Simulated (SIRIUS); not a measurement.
# CuPd (Skaergaardite) (Pm-3m) in SIRIUS: convergence with k mesh

Aim: find how far k mesh must go before the results for CuPd (Skaergaardite) settle, at PBE. This setting moves, with any that are tied to it; all else stays.

All numbers are computed with SIRIUS 7.12.0; they aren't measurements. Logs are shortened: lines on timing, memory, paths and dates and some standing lists are left out, and cuts for length are marked. The log counts tension as positive stress, the text compression.

**1. The structure**

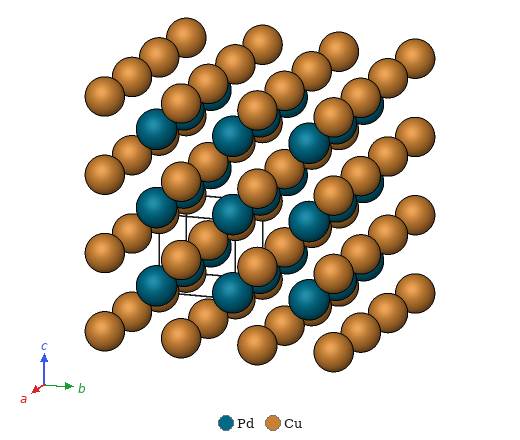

The structure, seen slightly off an axis (palladium blue, copper orange).

**2. With k mesh 1 × 1 × 1**

Input file sirius.json:

```json
{
  "control": {
    "processing_unit": "cpu",
    "std_evp_solver_name": "lapack",
    "gen_evp_solver_name": "lapack",
    "verbosity": 2,
    "print_forces": true,
    "ortho_rf": true,
    "use_second_variation": true,
    "rmt_max": 3.0,
    "num_bands_to_print": 24,
    "save_wf": true
  },
  "parameters": {
    "electronic_structure_method": "full_potential_lapwlo",
    "xc_functionals": ["XC_GGA_X_PBE", "XC_GGA_C_PBE"],
    "core_relativity": "dirac",
    "valence_relativity": "iora",
    "num_fv_states": 30,
    "smearing": "fermi_dirac",
    "smearing_width": 0.0018374661,
    "pw_cutoff": 20,
    "gk_cutoff": 3.78,
    "lmax_apw": 11,
    "lmax_rho": 8,
    "lmax_pot": 8,
    "num_mag_dims": 0,
    "auto_rmt": 0,
    "ngridk": [1, 1, 1],
    "shiftk": [0, 0, 0],
    "num_dft_iter": 80,
    "energy_tol": 1e-07,
    "density_tol": 1e-05,
    "use_symmetry": true
  },
  "settings": {"tol_ne": 1e-10},
  "iterative_solver": {"type": "exact"},
  "mixer": {"type": "anderson", "beta": 0.5, "max_history": 8},
  "unit_cell": {
    "lattice_vectors": [[5.6465016604, 0.0, 0.0], [0.0, 5.6465016604, 0.0], [0.0, 0.0, 5.6465016604]],
    "atom_types": ["Cu", "Pd"],
    "atom_files": {"Cu": "Cu.json", "Pd": "Pd.json"},
    "atoms": {"Cu": [[0.0, 0.0, 0.0]], "Pd": [[0.5, 0.5, 0.5]]}
  }
}
```

Input file Cu.json:

```json
{
  "name": "copper",
  "symbol": "Cu",
  "number": 29,
  "mass": 63.546,
  "rmin": 1e-06,
  "rmt": 2.33,
  "nrmt": 800,
  "rinf": 15.61,
  "core": "1s2s2p",
  "valence": [
    {"basis": [{"enu": 0.09, "dme": 0, "n": 0, "auto": 0}, {"enu": 0.09, "dme": 1, "n": 0, "auto": 0}]},
    {"l": 0, "n": 1, "basis": [{"enu": 0.19, "dme": 0, "n": 0, "auto": 0}]},
    {"l": 1, "n": 2, "basis": [{"enu": 0.19, "dme": 0, "n": 0, "auto": 0}]},
    {"l": 2, "n": 3, "basis": [{"enu": 0.19, "dme": 0, "n": 0, "auto": 0}]},
    {"l": 3, "n": 4, "basis": [{"enu": 0.19, "dme": 0, "n": 0, "auto": 0}]}
  ],
  "lo": [
    {"l": 0, "basis": [{"enu": 0.19, "dme": 0, "n": 0, "auto": 0}, {"enu": 0.19, "dme": 1, "n": 0, "auto": 0}]},
    {
      "l": 0,
      "basis": [{"enu": -3.8159, "dme": 0, "n": 3, "auto": 1}, {"enu": -3.8159, "dme": 1, "n": 3, "auto": 1}]
    },
    {
      "l": 0,
      "basis": [{"enu": -3.8159, "dme": 1, "n": 3, "auto": 1}, {"enu": 0.19, "dme": 0, "n": 0, "auto": 0}]
    },
    {"l": 0, "basis": [{"enu": 0.19, "dme": 0, "n": 0, "auto": 0}, {"enu": 3.1372, "dme": 0, "n": 0, "auto": 0}]},
    {"l": 1, "basis": [{"enu": 0.19, "dme": 0, "n": 0, "auto": 0}, {"enu": 0.19, "dme": 1, "n": 0, "auto": 0}]},
    {
      "l": 1,
      "basis": [{"enu": -2.2753, "dme": 0, "n": 3, "auto": 1}, {"enu": -2.2753, "dme": 1, "n": 3, "auto": 1}]
    },
    {
      "l": 1,
      "basis": [{"enu": -2.2753, "dme": 1, "n": 3, "auto": 1}, {"enu": 0.19, "dme": 0, "n": 0, "auto": 0}]
    },
    {"l": 1, "basis": [{"enu": 0.19, "dme": 0, "n": 0, "auto": 0}, {"enu": 3.5793, "dme": 0, "n": 0, "auto": 0}]},
    {"l": 2, "basis": [{"enu": 0.19, "dme": 0, "n": 0, "auto": 0}, {"enu": 0.19, "dme": 1, "n": 0, "auto": 0}]},
    {"l": 2, "basis": [{"enu": 0.19, "dme": 1, "n": 0, "auto": 0}, {"enu": 0.19, "dme": 2, "n": 0, "auto": 0}]},
    {"l": 2, "basis": [{"enu": 0.19, "dme": 0, "n": 0, "auto": 0}, {"enu": 3.0635, "dme": 0, "n": 0, "auto": 0}]},
    {"l": 3, "basis": [{"enu": 0.19, "dme": 0, "n": 0, "auto": 0}, {"enu": 0.19, "dme": 1, "n": 0, "auto": 0}]},
    {"l": 3, "basis": [{"enu": 0.19, "dme": 0, "n": 0, "auto": 0}, {"enu": 3.3951, "dme": 0, "n": 0, "auto": 0}]}
  ],
  "free_atom": [... radial grid and density of the free atom, the start of the SCF ...]
}
```

Input file Pd.json:

```json
{
  "name": "palladium",
  "symbol": "Pd",
  "number": 46,
  "mass": 106.42,
  "rmin": 1e-06,
  "rmt": 2.48,
  "nrmt": 800,
  "rinf": 14.72,
  "core": "1s2s2p3s3p3d",
  "valence": [
    {"basis": [{"enu": 0.09, "dme": 0, "n": 0, "auto": 0}, {"enu": 0.09, "dme": 1, "n": 0, "auto": 0}]},
    {"l": 0, "n": 1, "basis": [{"enu": 0.19, "dme": 0, "n": 0, "auto": 0}]},
    {"l": 1, "n": 2, "basis": [{"enu": 0.19, "dme": 0, "n": 0, "auto": 0}]},
    {"l": 2, "n": 3, "basis": [{"enu": 0.19, "dme": 0, "n": 0, "auto": 0}]},
    {"l": 3, "n": 4, "basis": [{"enu": 0.19, "dme": 0, "n": 0, "auto": 0}]}
  ],
  "lo": [
    {"l": 0, "basis": [{"enu": 0.19, "dme": 0, "n": 0, "auto": 0}, {"enu": 0.19, "dme": 1, "n": 0, "auto": 0}]},
    {"l": 0, "basis": [{"enu": -2.78, "dme": 0, "n": 4, "auto": 1}, {"enu": -2.78, "dme": 1, "n": 4, "auto": 1}]},
    {"l": 0, "basis": [{"enu": -2.78, "dme": 1, "n": 4, "auto": 1}, {"enu": 0.19, "dme": 0, "n": 0, "auto": 0}]},
    {"l": 0, "basis": [{"enu": 0.19, "dme": 0, "n": 0, "auto": 0}, {"enu": 2.7915, "dme": 0, "n": 0, "auto": 0}]},
    {"l": 1, "basis": [{"enu": 0.19, "dme": 0, "n": 0, "auto": 0}, {"enu": 0.19, "dme": 1, "n": 0, "auto": 0}]},
    {
      "l": 1,
      "basis": [{"enu": -1.5349, "dme": 0, "n": 4, "auto": 1}, {"enu": -1.5349, "dme": 1, "n": 4, "auto": 1}]
    },
    {
      "l": 1,
      "basis": [{"enu": -1.5349, "dme": 1, "n": 4, "auto": 1}, {"enu": 0.19, "dme": 0, "n": 0, "auto": 0}]
    },
    {"l": 1, "basis": [{"enu": 0.19, "dme": 0, "n": 0, "auto": 0}, {"enu": 3.1817, "dme": 0, "n": 0, "auto": 0}]},
    {"l": 2, "basis": [{"enu": 0.19, "dme": 0, "n": 0, "auto": 0}, {"enu": 0.19, "dme": 1, "n": 0, "auto": 0}]},
    {"l": 2, "basis": [{"enu": 0.19, "dme": 1, "n": 0, "auto": 0}, {"enu": 0.19, "dme": 2, "n": 0, "auto": 0}]},
    {"l": 2, "basis": [{"enu": 0.19, "dme": 0, "n": 0, "auto": 0}, {"enu": 2.7264, "dme": 0, "n": 0, "auto": 0}]},
    {"l": 3, "basis": [{"enu": 0.19, "dme": 0, "n": 0, "auto": 0}, {"enu": 0.19, "dme": 1, "n": 0, "auto": 0}]},
    {"l": 3, "basis": [{"enu": 0.19, "dme": 0, "n": 0, "auto": 0}, {"enu": 3.0191, "dme": 0, "n": 0, "auto": 0}]}
  ],
  "free_atom": [... radial grid and density of the free atom, the start of the SCF ...]
}
```

Input file sirius_start.json:

```json
{
  "control": {
    "processing_unit": "cpu",
    "std_evp_solver_name": "lapack",
    "gen_evp_solver_name": "lapack",
    "verbosity": 1,
    "print_forces": false,
    "ortho_rf": true,
    "use_second_variation": true,
    "rmt_max": 3.0,
    "num_bands_to_print": 24,
    "save_wf": false
  },
  "parameters": {
    "electronic_structure_method": "full_potential_lapwlo",
    "xc_functionals": ["XC_LDA_X", "XC_LDA_C_PW"],
    "core_relativity": "dirac",
    "valence_relativity": "iora",
    "num_fv_states": 30,
    "smearing": "fermi_dirac",
    "smearing_width": 0.0055123983,
    "pw_cutoff": 20,
    "gk_cutoff": 3.02,
    "lmax_apw": 11,
    "lmax_rho": 8,
    "lmax_pot": 8,
    "num_mag_dims": 0,
    "auto_rmt": 0,
    "ngridk": [1, 1, 1],
    "shiftk": [0, 0, 0],
    "num_dft_iter": 30,
    "energy_tol": 0.01,
    "density_tol": 0.05,
    "use_symmetry": true
  },
  "settings": {"tol_ne": 1e-10},
  "iterative_solver": {"type": "exact"},
  "mixer": {"type": "anderson", "beta": 0.5, "max_history": 8},
  "unit_cell": {
    "lattice_vectors": [[5.6465016604, 0.0, 0.0], [0.0, 5.6465016604, 0.0], [0.0, 0.0, 5.6465016604]],
    "atom_types": ["Cu", "Pd"],
    "atom_files": {"Cu": "Cu.json", "Pd": "Pd.json"},
    "atoms": {"Cu": [[0.0, 0.0, 0.0]], "Pd": [[0.5, 0.5, 0.5]]}
  }
}
```

Potentials or basis: all-electron FP-LAPW, apw+lo standard.

Command:

```console
$ OMP_NUM_THREADS=1 sirius.scf --input=sirius_start.json --output=start.json
$ OMP_NUM_THREADS=1 sirius.scf --input=sirius.json --output=output.json --task=1
```

Wall time 34 s (1 thread of Arm Neoverse V2, shared host); peak memory 0.33 GiB.

Results:

```yaml
Free_energy: -182377.5611 eV
Band_gap_on_the_k_mesh: none (metal or under the smearing width)
All_electrons_inside_the_program's_atomic_spheres: Pd 45.04; Cu 28.09 (radii Cu 2.33, Pd 2.48 bohr)
```

**3. With k mesh 3 × 3 × 3**

Edit sirius.json of step 2 so:

```diff
@@ -28,3 +28,3 @@
     "auto_rmt": 0,
-    "ngridk": [1, 1, 1],
+    "ngridk": [3, 3, 3],
     "shiftk": [0, 0, 0],
```

Cu.json is that of step 2.

Pd.json is that of step 2.

sirius_start.json is that of step 2.

Potentials or basis: all-electron FP-LAPW, apw+lo standard.

Command:

```console
$ OMP_NUM_THREADS=1 sirius.scf --input=sirius_start.json --output=start.json
$ OMP_NUM_THREADS=1 sirius.scf --input=sirius.json --output=output.json --task=1
```

Run time: 36 s. Hardware: 1 thread of Arm Neoverse V2, shared host; peak memory 0.34 GiB.

What came out:

- Free energy: -182373.4160 eV
- Band gap on the k mesh: none (metal or under the smearing width)
- All electrons inside the program's atomic spheres: Pd 44.87; Cu 28.10 (radii Cu 2.33, Pd 2.48 bohr)

**4. With k mesh 4 × 4 × 4**

Edit sirius.json of step 3 so:

```diff
@@ -28,3 +28,3 @@
     "auto_rmt": 0,
-    "ngridk": [3, 3, 3],
+    "ngridk": [4, 4, 4],
     "shiftk": [0, 0, 0],
```

Input file Cu.json:

```json
{
  "name": "copper",
  "symbol": "Cu",
  "number": 29,
  "mass": 63.546,
  "rmin": 1e-06,
  "rmt": 2.33,
  "nrmt": 800,
  "rinf": 15.61,
  "core": "1s2s2p",
  "valence": [
    {"basis": [{"enu": 0.07, "dme": 0, "n": 0, "auto": 0}, {"enu": 0.07, "dme": 1, "n": 0, "auto": 0}]},
    {"l": 0, "n": 1, "basis": [{"enu": 0.17, "dme": 0, "n": 0, "auto": 0}]},
    {"l": 1, "n": 2, "basis": [{"enu": 0.17, "dme": 0, "n": 0, "auto": 0}]},
    {"l": 2, "n": 3, "basis": [{"enu": 0.17, "dme": 0, "n": 0, "auto": 0}]},
    {"l": 3, "n": 4, "basis": [{"enu": 0.17, "dme": 0, "n": 0, "auto": 0}]}
  ],
  "lo": [
    {"l": 0, "basis": [{"enu": 0.17, "dme": 0, "n": 0, "auto": 0}, {"enu": 0.17, "dme": 1, "n": 0, "auto": 0}]},
    {
      "l": 0,
      "basis": [{"enu": -3.8359, "dme": 0, "n": 3, "auto": 1}, {"enu": -3.8359, "dme": 1, "n": 3, "auto": 1}]
    },
    {
      "l": 0,
      "basis": [{"enu": -3.8359, "dme": 1, "n": 3, "auto": 1}, {"enu": 0.17, "dme": 0, "n": 0, "auto": 0}]
    },
    {"l": 0, "basis": [{"enu": 0.17, "dme": 0, "n": 0, "auto": 0}, {"enu": 3.1172, "dme": 0, "n": 0, "auto": 0}]},
    {"l": 1, "basis": [{"enu": 0.17, "dme": 0, "n": 0, "auto": 0}, {"enu": 0.17, "dme": 1, "n": 0, "auto": 0}]},
    {
      "l": 1,
      "basis": [{"enu": -2.2953, "dme": 0, "n": 3, "auto": 1}, {"enu": -2.2953, "dme": 1, "n": 3, "auto": 1}]
    },
    {
      "l": 1,
      "basis": [{"enu": -2.2953, "dme": 1, "n": 3, "auto": 1}, {"enu": 0.17, "dme": 0, "n": 0, "auto": 0}]
    },
    {"l": 1, "basis": [{"enu": 0.17, "dme": 0, "n": 0, "auto": 0}, {"enu": 3.5593, "dme": 0, "n": 0, "auto": 0}]},
    {"l": 2, "basis": [{"enu": 0.17, "dme": 0, "n": 0, "auto": 0}, {"enu": 0.17, "dme": 1, "n": 0, "auto": 0}]},
    {"l": 2, "basis": [{"enu": 0.17, "dme": 1, "n": 0, "auto": 0}, {"enu": 0.17, "dme": 2, "n": 0, "auto": 0}]},
    {"l": 2, "basis": [{"enu": 0.17, "dme": 0, "n": 0, "auto": 0}, {"enu": 3.0435, "dme": 0, "n": 0, "auto": 0}]},
    {"l": 3, "basis": [{"enu": 0.17, "dme": 0, "n": 0, "auto": 0}, {"enu": 0.17, "dme": 1, "n": 0, "auto": 0}]},
    {"l": 3, "basis": [{"enu": 0.17, "dme": 0, "n": 0, "auto": 0}, {"enu": 3.3751, "dme": 0, "n": 0, "auto": 0}]}
  ],
  "free_atom": [... radial grid and density of the free atom, the start of the SCF ...]
}
```

Input file Pd.json:

```json
{
  "name": "palladium",
  "symbol": "Pd",
  "number": 46,
  "mass": 106.42,
  "rmin": 1e-06,
  "rmt": 2.48,
  "nrmt": 800,
  "rinf": 14.72,
  "core": "1s2s2p3s3p3d",
  "valence": [
    {"basis": [{"enu": 0.07, "dme": 0, "n": 0, "auto": 0}, {"enu": 0.07, "dme": 1, "n": 0, "auto": 0}]},
    {"l": 0, "n": 1, "basis": [{"enu": 0.17, "dme": 0, "n": 0, "auto": 0}]},
    {"l": 1, "n": 2, "basis": [{"enu": 0.17, "dme": 0, "n": 0, "auto": 0}]},
    {"l": 2, "n": 3, "basis": [{"enu": 0.17, "dme": 0, "n": 0, "auto": 0}]},
    {"l": 3, "n": 4, "basis": [{"enu": 0.17, "dme": 0, "n": 0, "auto": 0}]}
  ],
  "lo": [
    {"l": 0, "basis": [{"enu": 0.17, "dme": 0, "n": 0, "auto": 0}, {"enu": 0.17, "dme": 1, "n": 0, "auto": 0}]},
    {"l": 0, "basis": [{"enu": -2.8, "dme": 0, "n": 4, "auto": 1}, {"enu": -2.8, "dme": 1, "n": 4, "auto": 1}]},
    {"l": 0, "basis": [{"enu": -2.8, "dme": 1, "n": 4, "auto": 1}, {"enu": 0.17, "dme": 0, "n": 0, "auto": 0}]},
    {"l": 0, "basis": [{"enu": 0.17, "dme": 0, "n": 0, "auto": 0}, {"enu": 2.7715, "dme": 0, "n": 0, "auto": 0}]},
    {"l": 1, "basis": [{"enu": 0.17, "dme": 0, "n": 0, "auto": 0}, {"enu": 0.17, "dme": 1, "n": 0, "auto": 0}]},
    {
      "l": 1,
      "basis": [{"enu": -1.5549, "dme": 0, "n": 4, "auto": 1}, {"enu": -1.5549, "dme": 1, "n": 4, "auto": 1}]
    },
    {
      "l": 1,
      "basis": [{"enu": -1.5549, "dme": 1, "n": 4, "auto": 1}, {"enu": 0.17, "dme": 0, "n": 0, "auto": 0}]
    },
    {"l": 1, "basis": [{"enu": 0.17, "dme": 0, "n": 0, "auto": 0}, {"enu": 3.1617, "dme": 0, "n": 0, "auto": 0}]},
    {"l": 2, "basis": [{"enu": 0.17, "dme": 0, "n": 0, "auto": 0}, {"enu": 0.17, "dme": 1, "n": 0, "auto": 0}]},
    {"l": 2, "basis": [{"enu": 0.17, "dme": 1, "n": 0, "auto": 0}, {"enu": 0.17, "dme": 2, "n": 0, "auto": 0}]},
    {"l": 2, "basis": [{"enu": 0.17, "dme": 0, "n": 0, "auto": 0}, {"enu": 2.7064, "dme": 0, "n": 0, "auto": 0}]},
    {"l": 3, "basis": [{"enu": 0.17, "dme": 0, "n": 0, "auto": 0}, {"enu": 0.17, "dme": 1, "n": 0, "auto": 0}]},
    {"l": 3, "basis": [{"enu": 0.17, "dme": 0, "n": 0, "auto": 0}, {"enu": 2.9991, "dme": 0, "n": 0, "auto": 0}]}
  ],
  "free_atom": [... radial grid and density of the free atom, the start of the SCF ...]
}
```

Edit sirius_start.json of step 3 so:

```diff
@@ -28,3 +28,3 @@
     "auto_rmt": 0,
-    "ngridk": [1, 1, 1],
+    "ngridk": [2, 2, 2],
     "shiftk": [0, 0, 0],
```

Command:

```console
$ OMP_NUM_THREADS=1 sirius.scf --input=sirius_start.json --output=start.json
$ OMP_NUM_THREADS=1 sirius.scf --input=sirius.json --output=output.json --task=1
```

Run time: 55 s. Hardware: 1 thread of Arm Neoverse V2, shared host; peak memory 0.35 GiB.

Results:

```
Free energy                                       : -182373.0553 eV
Band gap on the k mesh                            : none (metal or under the smearing width)
All electrons inside the program's atomic spheres : Pd 44.87; Cu 28.13 (radii Cu 2.33, Pd 2.48 bohr)
```

[end of part 1 of 3]
